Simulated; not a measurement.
**What a change does: geometry relaxation on CuSn16O16**

System: CuSn16O16 (defect cell, 33 atoms in the cell).
Method of the first run: DFT PBE, scalar-relativistic, plane waves, PAW, spin-polarised.

The structure derives from a Materials Project entry. Text and figures count atoms from 1; the logs count them from 0 in places.

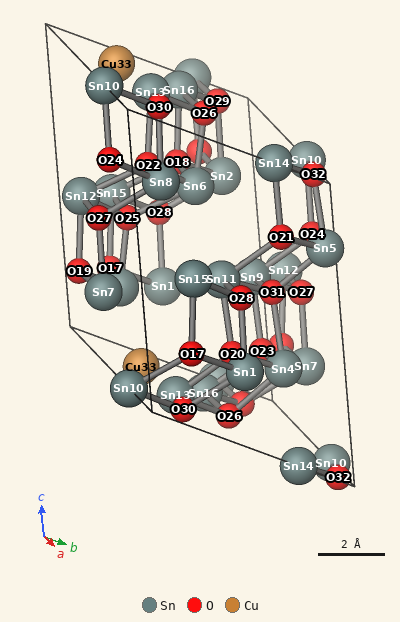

Fig. 1: The structure as given in the input (ball-and-stick view of the cell of the calculation, seen slightly off an axis; atoms are numbered from 1 in the order of the input). An atom can appear more than once, as a periodic image.

**The input, the first run**
```yaml
crystal:
  lattice:
    - [7.7365256449, 0.0, 5.0662400534]
    - [-7.7365256449, 0.0, 5.0662400534]
    - [0.0, -7.7365256449, -5.0662400534]
  atoms:
    - { symbol: Sn, position: [0.9976862, 0.4899498685, 0.2523675166] }
    - { symbol: Sn, position: [0.2375823518, 0.7453186834, 0.7476324834] }
    - { symbol: Sn, position: [0.1958514966, 0.1958514966, 0.2326678391] }
    - { symbol: Sn, position: [0.7736368816, 0.7736368816, 0.2701283965] }
    - { symbol: Sn, position: [0.9631836576, 0.9631836576, 0.7673321609] }
    - { symbol: Sn, position: [0.5035084852, 0.5035084852, 0.7298716035] }
    - { symbol: Sn, position: [0.4899498685, 0.9976862, 0.2523675166] }
    - { symbol: Sn, position: [0.7453186834, 0.2375823518, 0.7476324834] }
    - { symbol: Sn, position: [0.5023138, 0.7546813166, 0.4922636685] }
    - { symbol: Sn, position: [0.7263631184, -0.0035084852, 1.0] }
    - { symbol: Sn, position: [0.7546813166, 0.5023138, 0.4922636685] }
    - { symbol: Sn, position: [0.2624176482, 0.0100501315, 0.5077363315] }
    - { symbol: Sn, position: [0.5368163424, 0.3041485034, 1.0] }
    - { symbol: Sn, position: [-0.0035084852, 0.7263631184, 1.0] }
    - { symbol: Sn, position: [0.0100501315, 0.2624176482, 0.5077363315] }
    - { symbol: Sn, position: [0.3041485034, 0.5368163424, 1.0] }
    - { symbol: O, position: [-0.0218740139, 0.2337683184, 0.2442734978] }
    - { symbol: O, position: [0.2662316816, 0.5105051794, 0.7443576677] }
    - { symbol: O, position: [0.2337683184, 0.9781259861, 0.2442734978] }
    - { symbol: O, position: [0.7661475117, 0.5218740139, 0.2556423323] }
    - { symbol: O, position: [-0.0105051794, 0.7338524883, 0.7557265022] }
    - { symbol: O, position: [0.5105051794, 0.2662316816, 0.7443576677] }
    - { symbol: O, position: [0.5218740139, 0.7661475117, 0.2556423323] }
    - { symbol: O, position: [0.7338524883, -0.0105051794, 0.7557265022] }
    - { symbol: O, position: [0.2429658565, 0.2429658565, 0.4876585501] }
    - { symbol: O, position: [0.5578237294, 0.5578237294, 1.0] }
    - { symbol: O, position: [0.5, 0.0, 0.5] }
    - { symbol: O, position: [0.0, 0.5, 0.5] }
    - { symbol: O, position: [0.2570341435, 0.7446926936, 1.0] }
    - { symbol: O, position: [0.7446926936, 0.2570341435, 1.0] }
    - { symbol: O, position: [0.7553073064, 0.7553073064, 0.5123414499] }
    - { symbol: O, position: [-0.0578237294, -0.0578237294, 1.0] }
    - { symbol: Cu, position: [0.25, 0.25, 0.0], spin: 3.0 }
  host:
    lattice:
      - [3.8682628224, 0.0, 0.0]
      - [0.0, 3.8682628224, 0.0]
      - [0.0, 0.0, 5.0662400534]
    atoms:
      - { symbol: Sn, position: [0.0, 0.5, 0.2287756892] }
      - { symbol: Sn, position: [0.5, 0.0, 0.7712243108] }
      - { symbol: O, position: [0.5, 0.5, 0.0] }
      - { symbol: O, position: [0.0, 0.0, 0.0] }
basis:
  ecutwfc: 420
  xc_grid: 2
kpoints:
  mp_grid: { grid: [3, 3, 3], shift: [0.0, 0.0, 0.0] }
hamiltonian:
  xc: pbe
scf:
  occupations: { method: gaussian, width: 0.02 }
output:
  forces: true
  stress: false
  eigenvalues: true
  populations: true
  charged_corrections:
    defect_position: [0.25, 0.25, 0.0]
    epsilon: [[22.126, 0.0, 0.0], [0.0, 22.126, 0.0], [0.0, 0.0, 11.7743]]
magnetization:
  spin_polarized: true
relax:
  adjacent_minimum: "off"
  f_tol: 0.025
  max_steps: 45
```

Command:
```bash
dft run input.yaml --threads 4 --pin off --max-ram 10240MiB --backend cpu --events-out ev --progress --plain --runs-dir out
```

Hardware: 4 threads of Intel Xeon (Granite Rapids), 192 GiB of memory available, shared host.

**Output, shortened to warnings, some set-up lines, iterations and results (the first run)**
```
Basis set: ecut = 420 eV, 11877 PW (Γ), exchange–correlation on 128×128×128 points (8 copies of the dense FFT grid, shifted against one another)
Symmetry: 8 space group operations
k-points: 6 of 27 (time reversal used)
Initial density: superposition of atomic densities (chi_scale 0.1, normalization cell, long waves kept (reshape's long-wave potential 0.45 eV rms))
[...]
SCF iter   1: F=—  HF=-112097.018627 eV  |F-HF|=—  |Δ(HF+E_count)|=         —  Δρ=6.94e-2 (↑5.48e-2 ↓6.94e-2)  dr2=3.51e1  dr2_m=1.76e1  M=0.184 μB ∫|m|=0.346 μB  β_m=0.30  …
SCF iter   2: F=—  HF=-112092.061345 eV  |F-HF|=—  |Δ(HF+E_count)|=    4.96e0  Δρ=4.53e-2 (↑4.53e-2 ↓3.88e-2)  dr2=1.04e1  dr2_m=8.43e0  M=0.169 μB ∫|m|=0.421 μB  β_m=0.30  …
SCF iter   3: F=—  HF=-112090.216763 eV  |F-HF|=—  |Δ(HF+E_count)|=    1.84e0  Δρ=3.00e-2 (↑2.88e-2 ↓3.00e-2)  dr2=2.04e0  dr2_m=4.49e0  M=0.234 μB ∫|m|=0.419 μB  β_m=0.30  …
SCF iter   4: F=—  HF=-112090.174432 eV  |F-HF|=—  |Δ(HF+E_count)|=   4.23e-2  Δρ=2.37e-2 (↑2.37e-2 ↓1.72e-2)  dr2=4.84e-1  dr2_m=2.25e0  M=0.209 μB ∫|m|=0.393 μB  β_m=0.30  …
SCF iter   5: F=—  HF=-112090.284942 eV  |F-HF|=—  |Δ(HF+E_count)|=   1.11e-1  Δρ=1.54e-2 (↑1.54e-2 ↓1.54e-2)  dr2=1.13e-1  dr2_m=1.29e0  M=0.188 μB ∫|m|=0.322 μB  β_m=0.30  …
[... 16 lines ...]
SCF iter   4: F=-112090.468660 eV  HF=-112090.468660 eV  |F-HF|=6.01e-9  |Δ(HF+E_count)|=   2.72e-7  Δρ=1.11e-6 (↑1.11e-6 ↓1.04e-6)  dr2=1.16e-8  dr2_m=3.56e-9  M=0.205 μB …
SCF iter   5: F=-112090.468660 eV  HF=-112090.468660 eV  |F-HF|=8.59e-10  |Δ(HF+E_count)|=   5.29e-8  Δρ=5.59e-7 (↑5.05e-7 ↓5.59e-7)  dr2=3.68e-9  dr2_m=4.38e-10  M=0.206 μB …
SCF iter   6: F=-112090.468660 eV  HF=-112090.468660 eV  |F-HF|=6.68e-9  |Δ(HF+E_count)|=   7.14e-9  Δρ=5.88e-7 (↑5.88e-7 ↓5.87e-7)  dr2=5.60e-9  dr2_m=8.85e-11  M=0.206 μB …
SCF 2 converged in 6 iterations: F = -112090.468660 eV  dr2 = 5.60e-9
relax step   2: F+E_penalty+E_count = -112090.46866015 eV  Δ(F+E_penalty+E_count) = -4.501e-7 eV  max|allowed force component| = 1.194e-2 eV/Å  Δτ_max = 0.0000 Å  (6 SCF …
SCF converged after 6 iterations
Magnetization: 0.2059 μB (169.6030 up, 169.3970 down)
Absolute magnetization: 0.2143 μB (∫|ρ↑−ρ↓|, with the PAW one-centre terms)
Spin contamination: 0.0002 ħ² per cell (⟨S²⟩ above its minimum at these occupations)
Per-site moments (μB) at R_I (Å): [(0.0016579323833874314, 0.9310646337967153), (0.0016579323833877343, 0.9310646337967159), (0.0009814669479108389, 0.880381200848831), (0.0017193427670537625, 0.9257776824039587), (0.0009814669479107886, 0.8803812008488312), (0.0017193427670535845, …
Free energy (F): -112090.468660 eV
Harris-Foulkes:  -112090.468660 eV  (|F-HF|=6.68e-9)
Internal energy: -112090.466529 eV  (E = F + TS)
E sigma→0 (E₀):  -112090.467594 eV
Entropy (-TS):   -0.002131 eV (-0.065 meV/atom)
Fermi energy:    10.282303 eV
--- Per-component energies (eV) ---
  E_band       = -2179.800531
  E_kinetic    = 6076.420735
  E_local      = -28450.367488  (includes V_loc(G=0)·N_el)
  E_nonlocal   = 649.118158
  E_hartree    = 14706.293899
  E_xc         = -7386.529019
  E_vxc        = -3151.789427  (∫ρ·V_xc dr)
  E_paw        = -70378.679666  (= ΣΔE_a)
  E_vpaw       = -6715.814724  (= ΣTr[D̂ρ^β])
  E_aug_tail   = 0.038303  (compensation charges beyond the density's cutoff)
  E_ewald      = -27306.761451
  E_smearing   = -0.002131  (= −TS)
  E_closure    = 0.000000  (closes the sum)
  Σ components = -112090.468660   (vs F -112090.468660, Δ=0.00e0)
--- Forces (eV/Å), atoms counted from 1 ---
[...]
```

For the second run the input was changed thus:
```diff
-    - { symbol: Cu, position: [0.25, 0.25, 0.0], spin: 3.0 }
+    - { symbol: Cu, position: [0.25, 0.25, 0.0], spin: 2.0 }
+total_charge: 1
+  write_density: true
+  write_potential: true
+  elf: true
+  volumetric_format: npy
```

Predict how the results change.

The total energies belong to different systems, so their difference says nothing on which is more stable or more accurate. A gap of 0.91 eV opens on the mesh, where the first run has none. The net moment of the cell goes from 0.21 to 0.00 μB. A charged cell is computed with a uniform neutralising background, so its energy and pressure depend on the cell and aren't those of a real crystal. The SCF takes 58 iterations over all geometry steps against 22. On the same kind of shared host the second run took about 2.7 times as long.

**Output, shortened to warnings, some set-up lines, iterations and results (the second run)**
```
WARN: the starting moments were not kept: the SCF closed with an absolute magnetisation of 1.6e-4 μB, where they sum to 2 μB in size (1 site). That is at most 0.1 of that sum. Measured as dr2_m measures the in/out step, that magnetisation stands 1.0e-9 eV from none, at or under the dr2_threshold of 1.6e-5 eV: it is no larger than a step whose dr2_m would equal this threshold. The system may hold …
Basis set: ecut = 420 eV, 11877 PW (Γ), exchange–correlation on 128×128×128 points (8 copies of the dense FFT grid, shifted against one another)
Symmetry: 8 space group operations
k-points: 6 of 27 (time reversal used)
Initial density: superposition of atomic densities (chi_scale 0.1, normalization cell, long waves kept (reshape's long-wave potential 0.45 eV rms))
[...]
SCF iter   1: F=—  HF=-112108.946863 eV  |F-HF|=—  |Δ(HF+E_count)|=         —  Δρ=5.65e-2 (↑3.67e-2 ↓5.65e-2)  dr2=3.58e1  dr2_m=7.96e0  M=0.000 μB ∫|m|=0.223 μB  β_m=0.30  …
SCF iter   2: F=—  HF=-112103.003014 eV  |F-HF|=—  |Δ(HF+E_count)|=    5.94e0  Δρ=3.30e-2 (↑3.30e-2 ↓2.89e-2)  dr2=1.08e1  dr2_m=3.76e0  M=0.000 μB ∫|m|=0.256 μB  β_m=0.30  …
SCF iter   3: F=—  HF=-112100.592816 eV  |F-HF|=—  |Δ(HF+E_count)|=    2.41e0  Δρ=2.06e-2 (↑2.03e-2 ↓2.06e-2)  dr2=2.09e0  dr2_m=1.98e0  M=0.000 μB ∫|m|=0.205 μB  β_m=0.30  …
SCF iter   4: F=—  HF=-112100.384546 eV  |F-HF|=—  |Δ(HF+E_count)|=   2.08e-1  Δρ=1.70e-2 (↑1.70e-2 ↓1.07e-2)  dr2=4.82e-1  dr2_m=9.89e-1  M=0.000 μB ∫|m|=0.196 μB  β_m=0.30  …
SCF iter   5: F=—  HF=-112100.432734 eV  |F-HF|=—  |Δ(HF+E_count)|=   4.82e-2  Δρ=1.06e-2 (↑1.01e-2 ↓1.06e-2)  dr2=9.51e-2  dr2_m=5.69e-1  M=0.000 μB ∫|m|=0.135 μB  β_m=0.30  …
[... 62 lines ...]
SCF iter   5: F=—  HF=-112100.586973 eV  |F-HF|=—  |Δ(HF+E_count)|=   1.95e-7  Δρ=1.28e-5 (↑1.28e-5 ↓1.28e-5)  dr2=2.97e-6  dr2_m=4.13e-14  M=0.000 μB ∫|m|=0.000 μB  β_m=0.45 …
SCF iter   6: F=—  HF=-112100.586972 eV  |F-HF|=—  |Δ(HF+E_count)|=   3.56e-7  Δρ=3.37e-6 (↑3.37e-6 ↓3.37e-6)  dr2=2.27e-7  dr2_m=1.74e-14  M=0.000 μB ∫|m|=0.000 μB  β_m=0.62 …
SCF iter   7: F=-112100.586972 eV  HF=-112100.586972 eV  |F-HF|=2.10e-9  |Δ(HF+E_count)|=   3.03e-8  Δρ=1.22e-6 (↑1.22e-6 ↓1.22e-6)  dr2=3.37e-8  dr2_m=9.49e-15  M=0.000 μB …
SCF 7 converged in 7 iterations: F = -112100.586972 eV  dr2 = 3.37e-8
relax step   7: F+E_penalty+E_count = -112100.58697218 eV  Δ(F+E_penalty+E_count) = -3.900e-4 eV  max|allowed force component| = 2.113e-3 eV/Å  Δτ_max = 0.0040 Å  (7 SCF …
SCF converged after 7 iterations
Magnetization: 0.0000 μB (169.0000 up, 169.0000 down)
Absolute magnetization: 0.0000 μB (∫|ρ↑−ρ↓|, with the PAW one-centre terms)
Spin contamination: 0.0000 ħ² per cell (⟨S²⟩ above its minimum at these occupations)
Per-site moments (μB) at R_I (Å): [(-2.076358266585272e-10, 0.9279638965624082), (-2.076357414063772e-10, 0.9279638965624086), (2.8028691220148873e-10, 0.8781577335437835), (-8.976455713376052e-11, 0.9264997158584822), (2.80286966003569e-10, 0.8781577335437837), (-8.976442422193529e-11, …
Free energy (F): -112100.586972 eV
Harris-Foulkes:  -112100.586972 eV  (|F-HF|=2.10e-9)
Internal energy: -112100.586972 eV  (E = F + TS)
E sigma→0 (E₀):  -112100.586972 eV
Fermi energy:    9.256362 eV
--- Per-component energies (eV) ---
  E_band       = -2187.716625
  E_kinetic    = 6067.870838
  E_local      = -28686.105681  (includes V_loc(G=0)·N_el)
  E_nonlocal   = 647.696004
  E_hartree    = 14819.647619
  E_xc         = -7378.835958
  E_vxc        = -3141.692296  (∫ρ·V_xc dr)
  E_paw        = -70377.898578  (= ΣΔE_a)
  E_vpaw       = -6714.808436  (= ΣTr[D̂ρ^β])
  E_aug_tail   = 0.038302  (compensation charges beyond the density's cutoff)
  E_ewald      = -27192.999515
  E_smearing   = -0.000000  (= −TS)
  E_closure    = 0.000000  (closes the sum)
  E_deformation_potential = 14.681810  (in the stress; not in F)
  Σ components = -112100.586972   (vs F -112100.586972, Δ=0.00e0)
--- Forces (eV/Å), atoms counted from 1 ---
[...]
```

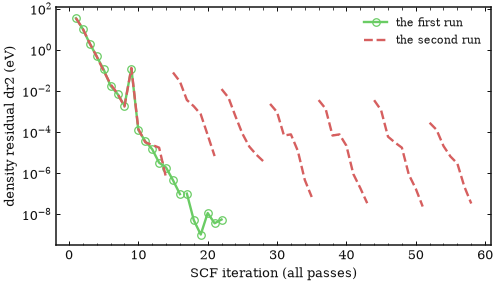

Fig. 2: Convergence of the two runs: density residual dr2 against the SCF iteration. A break in a curve parts two SCF passes. The first run takes 22 iterations in all, and the second run takes 58.

**The two runs side by side**

```tsv
quantity	the first run	the second run
outcome	converged	converged
free energy per atom (eV)	−3396.6809	−3396.9875
gap on the mesh (eV)	0.00	0.91
net moment of the cell (μB)	0.21	0.00
absolute moment of the cell (μB)	0.21	0.00
largest force (eV/Å)	0.012	0.002
SCF iterations	22	58
irreducible k-points	6	6
wall time (shared host)	89 s	4 min
```

For both runs: Warnings: starting moments were lost or changed. For the second run: The cell is charged and computed with a neutralising background, so its energy and pressure depend on the cell and aren't those of a real crystal. Semilocal DFT without U tends to delocalise the d electrons of such compounds and to underestimate the gap.
